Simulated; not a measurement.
## Run report: Zn$_{16}$Hg, nudged elastic band (part 3 of 3)

The same run, continued: Zn$_{16}$Hg (defect cell, 17 atoms in the cell); DFT PBE, scalar-relativistic, plane waves, PAW, no spin polarisation; cutoff 420 eV, 4×4×4 k-mesh, Gaussian smearing of 0.1 eV. The structure derives from an entry of the Crystallography Open Database. It belongs to a series of runs on one base structure; here: climbing-image band for the jump of Hg by 2.29 A.

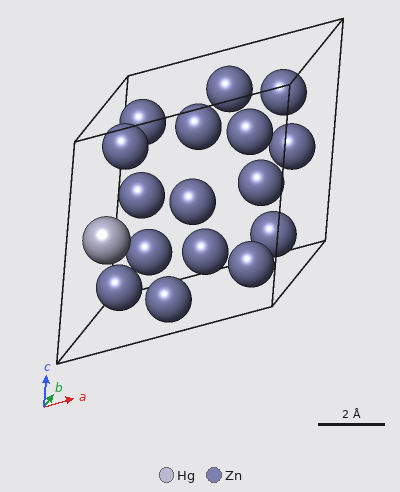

Fig. 1: The structure as given in the input (spheres-only view of the cell of the calculation, seen slightly off an axis).

**The last band as extended XYZ (Å, eV, eV/Å)**
```
17
Lattice="0.0000 4.5593 -5.1119 3.9485 -2.2796 -5.1119 -3.9485 -2.2796 -5.1119" Properties=species:S:1:pos:R:3:forces:R:3 image=0 energy=-66917.29664
Hg   -1.4276   -0.6241   -3.8859   -0.0017  -0.0016   0.0015
Zn    1.2892   -0.7571   -4.0937   -0.0013  -0.0012  -0.0008
Zn    0.0448    1.4445   -8.8959   -0.0034  -0.0022   0.0018
Zn    0.0197    1.5711   -3.7719   -0.0031  -0.0014   0.0050
Zn   -0.1116   -3.0526   -8.9216    0.0001  -0.0021  -0.0011
Zn    2.5895    1.4970   -8.8733    0.0045  -0.0016  -0.0012
Zn   -1.2732   -0.7762   -8.9809   -0.0003  -0.0002   0.0010
Zn   -2.6530    1.5216   -8.8378    0.0012   0.0018  -0.0002
Zn    0.0154    3.0301   -6.1469    0.0024   0.0009  -0.0013
Zn    2.6452   -1.5191   -6.4349    0.0000   0.0007  -0.0029
Zn   -1.2923    0.7740  -11.3634    0.0002  -0.0014  -0.0008
Zn    1.3323    0.7481   -6.5781    0.0017   0.0016  -0.0038
Zn   -2.6198   -1.5540   -6.4884   -0.0016   0.0014  -0.0007
Zn    1.3316    0.7373  -11.2386    0.0010   0.0020  -0.0016
Zn    0.0349   -1.5262  -11.3814   -0.0035  -0.0014   0.0037
Zn    0.0547   -1.5271   -6.6813    0.0000   0.0020   0.0038
Zn   -1.2960    0.7726   -6.5013    0.0038   0.0027  -0.0022
17
Lattice="0.0000 4.5593 -5.1119 3.9485 -2.2796 -5.1119 -3.9485 -2.2796 -5.1119" Properties=species:S:1:pos:R:3:forces:R:3 image=1 energy=-66917.26044
Hg   -1.5320   -0.4636   -3.8665    0.0522  -0.0441   0.0141
Zn    1.2388   -0.7422   -3.9381    0.0028   0.0111  -0.0001
Zn    0.0267    1.4796   -8.8615   -0.0073  -0.0035   0.0040
Zn    0.0799    1.6162   -4.0437   -0.0267  -0.0218   0.0184
Zn   -0.1723   -3.0905   -8.7287    0.0168   0.0088  -0.0405
Zn    2.5760    1.4577   -8.9161    0.0065   0.0124   0.0110
Zn   -1.2221   -0.7836   -8.9607   -0.0260   0.0252  -0.0041
Zn   -2.6435    1.5797   -8.8844   -0.0043  -0.0333  -0.0059
Zn    0.0034    3.0700   -6.4226    0.0028  -0.0111   0.0091
Zn    2.6488   -1.4903   -6.2230   -0.0142   0.0115  -0.0187
Zn   -1.3063    0.7933  -11.2220    0.0049   0.0002  -0.0149
Zn    1.3425    0.7473   -6.5589   -0.0140   0.0020   0.0067
Zn   -2.6376   -1.5175   -6.5180   -0.0057   0.0113   0.0151
Zn    1.3127    0.7296  -11.2140   -0.0005  -0.0024   0.0065
Zn    0.0079   -1.5172  -11.6237   -0.0060   0.0100   0.0233
Zn    0.0593   -1.5068   -6.6040    0.0049   0.0180  -0.0289
Zn   -1.3178    0.7780   -6.4892    0.0136   0.0057   0.0048
17
Lattice="0.0000 4.5593 -5.1119 3.9485 -2.2796 -5.1119 -3.9485 -2.2796 -5.1119" Properties=species:S:1:pos:R:3:forces:R:3 image=2 energy=-66917.17787
Hg   -1.7531   -0.1253   -3.8705    0.0715  -0.0966   0.0123
Zn    1.1580   -0.7202   -3.9052   -0.0090   0.0086  -0.0066
Zn    0.0224    1.5105   -8.8797   -0.0163   0.0050   0.0003
Zn    0.1753    1.6669   -4.1808   -0.0150  -0.0199   0.0025
Zn   -0.2761   -3.1625   -8.4887    0.0111   0.0095  -0.0304
Zn    2.5689    1.3980   -8.9696   -0.0023   0.0220   0.0165
Zn   -1.1585   -0.8164   -8.9380   -0.0276   0.0264   0.0009
Zn   -2.6218    1.6902   -8.9308    0.0062  -0.0234   0.0038
Zn   -0.0068    3.0871   -6.5693    0.0004   0.0046   0.0009
Zn    2.6808   -1.4734   -6.0798   -0.0055   0.0088  -0.0204
Zn   -1.3234    0.7682  -11.1148    0.0024   0.0074  -0.0045
Zn    1.3554    0.7277   -6.5984   -0.0088   0.0117   0.0070
Zn   -2.6357   -1.5145   -6.5609   -0.0070   0.0100   0.0251
Zn    1.3205    0.7247  -11.2652   -0.0032  -0.0007   0.0118
Zn    0.0060   -1.5199  -11.7326   -0.0062   0.0051   0.0049
Zn    0.0445   -1.5005   -6.4271    0.0067   0.0148  -0.0342
Zn   -1.3114    0.7791   -6.5639    0.0027   0.0064   0.0100
17
Lattice="0.0000 4.5593 -5.1119 3.9485 -2.2796 -5.1119 -3.9485 -2.2796 -5.1119" Properties=species:S:1:pos:R:3:forces:R:3 image=3 energy=-66917.12288
Hg   -2.0416    0.3384   -3.8812    0.0008   0.0009   0.0041
Zn    1.1301   -0.7234   -3.8917    0.0034  -0.0005   0.0030
Zn    0.0187    1.5313   -8.8805   -0.0027  -0.0020  -0.0020
Zn    0.2578    1.6681   -4.2282   -0.0035  -0.0021  -0.0064
Zn   -0.3223   -3.2254   -8.3705    0.0012   0.0009  -0.0091
Zn    2.5712    1.3398   -9.0039    0.0011   0.0032   0.0034
Zn   -1.0870   -0.8540   -8.9477   -0.0046   0.0030   0.0022
Zn   -2.6003    1.7634   -8.9445    0.0003  -0.0052   0.0014
Zn   -0.0216    3.0962   -6.6134    0.0038   0.0029   0.0003
Zn    2.7083   -1.4756   -6.0215    0.0001  -0.0002  -0.0034
Zn   -1.3401    0.7473  -11.0490    0.0030   0.0011  -0.0002
Zn    1.3539    0.7122   -6.6181    0.0045   0.0023   0.0014
Zn   -2.6307   -1.5167   -6.6563    0.0008  -0.0003   0.0059
Zn    1.3308    0.7508  -11.3589   -0.0034   0.0009  -0.0030
Zn    0.0030   -1.5189  -11.7602    0.0003   0.0010   0.0043
Zn   -0.0022   -1.5019   -6.2435   -0.0009  -0.0036  -0.0041
Zn   -1.3022    0.7682   -6.6062   -0.0043  -0.0024   0.0022
17
Lattice="0.0000 4.5593 -5.1119 3.9485 -2.2796 -5.1119 -3.9485 -2.2796 -5.1119" Properties=species:S:1:pos:R:3:forces:R:3 image=4 energy=-66917.17765
Hg   -2.2978    0.8203   -3.8674   -0.0508   0.1085   0.0136
Zn    1.1782   -0.7527   -3.8558    0.0145  -0.0157   0.0145
Zn    0.0033    1.5442   -8.8821   -0.0045  -0.0148   0.0014
Zn    0.2152    1.5985   -4.1877   -0.0218  -0.0058   0.0046
Zn   -0.2461   -3.2171   -8.4913    0.0209   0.0030  -0.0269
Zn    2.5878    1.3616   -9.0171    0.0037  -0.0114  -0.0036
Zn   -1.1638   -0.8355   -8.9322   -0.0135   0.0172   0.0052
Zn   -2.6035    1.6818   -8.9347    0.0077  -0.0328   0.0022
Zn   -0.0082    3.0893   -6.5963    0.0059  -0.0077   0.0038
Zn    2.6969   -1.5009   -6.0771    0.0046  -0.0075  -0.0222
Zn   -1.3136    0.7508  -11.1151    0.0100  -0.0016  -0.0062
Zn    1.3541    0.7304   -6.5752    0.0081  -0.0050   0.0007
Zn   -2.6293   -1.5141   -6.6243   -0.0013  -0.0056   0.0060
Zn    1.3548    0.7894  -11.5400    0.0129   0.0012  -0.0371
Zn    0.0037   -1.5250  -11.6625    0.0029  -0.0120   0.0228
Zn   -0.0286   -1.4970   -6.1513   -0.0024  -0.0040   0.0107
Zn   -1.2966    0.7558   -6.5652    0.0031  -0.0060   0.0106
17
Lattice="0.0000 4.5593 -5.1119 3.9485 -2.2796 -5.1119 -3.9485 -2.2796 -5.1119" Properties=species:S:1:pos:R:3:forces:R:3 image=5 energy=-66917.26040
Hg   -2.4791    1.1818   -3.8609   -0.0155   0.0638   0.0157
Zn    1.2341   -0.7770   -3.8016    0.0145  -0.0054   0.0119
Zn   -0.0239    1.5656   -8.8634   -0.0059  -0.0076   0.0047
Zn    0.1257    1.5390   -4.0487   -0.0352  -0.0109   0.0137
Zn   -0.1301   -3.1640   -8.7330    0.0185   0.0105  -0.0400
Zn    2.6090    1.4405   -9.0390    0.0103   0.0016  -0.0008
Zn   -1.2681   -0.7998   -8.8964   -0.0282   0.0158  -0.0013
Zn   -2.6079    1.6092   -8.9592    0.0100  -0.0326  -0.0047
Zn    0.0014    3.0699   -6.5516   -0.0047  -0.0155   0.0062
Zn    2.6658   -1.5213   -6.2117    0.0006  -0.0148  -0.0224
Zn   -1.2827    0.7547  -11.2290    0.0034   0.0016  -0.0124
Zn    1.3434    0.7475   -6.4362   -0.0069   0.0075   0.0118
Zn   -2.6264   -1.5130   -6.5213    0.0060  -0.0108   0.0207
Zn    1.3575    0.8072  -11.7221    0.0162  -0.0055  -0.0279
Zn    0.0010   -1.5260  -11.6115    0.0036  -0.0085   0.0115
Zn   -0.0302   -1.5050   -6.0956    0.0000   0.0013   0.0054
Zn   -1.3025    0.7501   -6.4942    0.0131   0.0094   0.0077
17
Lattice="0.0000 4.5593 -5.1119 3.9485 -2.2796 -5.1119 -3.9485 -2.2796 -5.1119" Properties=species:S:1:pos:R:3:forces:R:3 image=6 energy=-66917.29643
Hg   -2.5733    1.3560   -3.8816   -0.0004   0.0000   0.0003
Zn    1.2747   -0.7824   -3.7617   -0.0035  -0.0034   0.0023
Zn   -0.0461    1.5989   -8.8885   -0.0001  -0.0017   0.0010
Zn    0.0526    1.5114   -3.7864   -0.0050  -0.0026   0.0050
Zn   -0.0689   -3.1298   -8.9190    0.0016   0.0032  -0.0051
Zn    2.6181    1.4963   -9.2061   -0.0044  -0.0022   0.0010
Zn   -1.3270   -0.7785   -8.8401    0.0039   0.0015   0.0014
Zn   -2.6283    1.5633   -8.9790    0.0024   0.0051  -0.0017
Zn   -0.0005    3.0603   -6.5721    0.0025  -0.0014  -0.0046
Zn    2.6415   -1.5095   -6.4338   -0.0007  -0.0016  -0.0033
Zn   -1.2889    0.7732  -11.3565   -0.0016   0.0021  -0.0014
Zn    1.3203    0.7775   -6.1634   -0.0063  -0.0020   0.0043
Zn   -2.6197   -1.4869   -6.2752    0.0010  -0.0047   0.0026
Zn    1.3386    0.8106  -11.7983    0.0033   0.0014   0.0055
Zn   -0.0205   -1.4939  -11.6001    0.0015   0.0019  -0.0009
Zn   -0.0107   -1.4963   -6.1186    0.0017   0.0015  -0.0034
Zn   -1.2942    0.7694   -6.4947    0.0042   0.0030  -0.0029
```

This output came from the following input.

**The input**
```yaml
crystal:
  lattice:
    - [0.0, 4.5592968124, -5.1118931393]
    - [3.9484668629, -2.2796484062, -5.1118931393]
    - [-3.9484668629, -2.2796484062, -5.1118931393]
  atoms:
    - { symbol: Hg, position: [0.1621353498, 0.1182454068, 0.4797968163] }
    - { symbol: Zn, position: [0.1562381786, 0.4855421493, 0.1590390457] }
    - { symbol: Zn, position: [0.7912997563, 0.4801434611, 0.4687860509] }
    - { symbol: Zn, position: [0.4756827744, 0.1335787846, 0.1285991425] }
    - { symbol: Zn, position: [0.135393814, 0.7908011941, 0.8190656617] }
    - { symbol: Zn, position: [0.7974926597, 0.79706967, 0.1412556293] }
    - { symbol: Zn, position: [0.4721213644, 0.4811428892, 0.8036011663] }
    - { symbol: Zn, position: [0.7987844752, 0.1290980032, 0.8009938509] }
    - { symbol: Zn, position: [0.8438902186, 0.1812427303, 0.1773378658] }
    - { symbol: Zn, position: [0.1974838654, 0.8656315955, 0.1956907282] }
    - { symbol: Zn, position: [0.8541609907, 0.5207406935, 0.848037296] }
    - { symbol: Zn, position: [0.5383309369, 0.5429578069, 0.2055407641] }
    - { symbol: Zn, position: [0.1958555119, 0.2049566001, 0.8684583617] }
    - { symbol: Zn, position: [0.8406440226, 0.8475636322, 0.5103076423] }
    - { symbol: Zn, position: [0.5189935913, 0.8581527701, 0.8493088735] }
    - { symbol: Zn, position: [0.212370876, 0.5542513453, 0.5403929538] }
    - { symbol: Zn, position: [0.5368993919, 0.203325712, 0.5315659289] }
basis:
  ecutwfc: 420
  xc_grid: 2
kpoints:
  mp_grid: { grid: [4, 4, 4], shift: [0.5, 0.5, 0.5] }
hamiltonian:
  xc: pbe
scf:
  occupations: { method: gaussian, width: 0.1 }
output:
  forces: true
neb:
  images: 5
  f_tol: 0.05
  max_iterations: 70
  order_check: false
  final_atoms:
    - { symbol: Hg, position: [0.4513872205, -0.1718903909, 0.4798319024] }
    - { symbol: Zn, position: [0.1308799624, 0.4639188467, 0.1410732542] }
    - { symbol: Zn, position: [0.8133905122, 0.4568621471, 0.4685389443] }
    - { symbol: Zn, position: [0.4678929431, 0.1430625705, 0.1297470472] }
    - { symbol: Zn, position: [0.1239362436, 0.801681888, 0.819136838] }
    - { symbol: Zn, position: [0.8190896955, 0.8224437885, 0.1593777779] }
    - { symbol: Zn, position: [0.4626098885, 0.4653176251, 0.8014013329] }
    - { symbol: Zn, position: [0.8140865574, 0.1383765587, 0.8040269996] }
    - { symbol: Zn, position: [0.876037438, 0.2047435053, 0.204870748] }
    - { symbol: Zn, position: [0.1988169218, 0.8643873442, 0.1953940617] }
    - { symbol: Zn, position: [0.853584081, 0.5207852554, 0.8472118689] }
    - { symbol: Zn, position: [0.5155960204, 0.5122512086, 0.1778584549] }
    - { symbol: Zn, position: [0.1917730702, 0.1861570575, 0.8496361713] }
    - { symbol: Zn, position: [0.8878622611, 0.8795908754, 0.5405660823] }
    - { symbol: Zn, position: [0.53796663, 0.8630451312, 0.8682294476] }
    - { symbol: Zn, position: [0.1801890709, 0.5070180366, 0.5097359243] }
    - { symbol: Zn, position: [0.5360125945, 0.2033596632, 0.5311409223] }
```

Launched with:
```bash
dft run input.yaml --threads 4 --pin off --max-ram 8192MiB --backend cpu --events-out ev --progress --plain --runs-dir out
```

**Key numbers**

- outcome: converged
- barrier, forward: 0.174 eV
- barrier, backward: 0.174 eV
- electrons treated: 212
- hardware: 4 threads of Intel Xeon (Granite Rapids), 16 GiB of memory available, shared host
- wall time: 29 min (CPU time 74 min)
- peak memory: 4.8 GiB

**Notes**

Spin–orbit coupling is left out, which matters for Hg. The order of the saddle point was not checked.
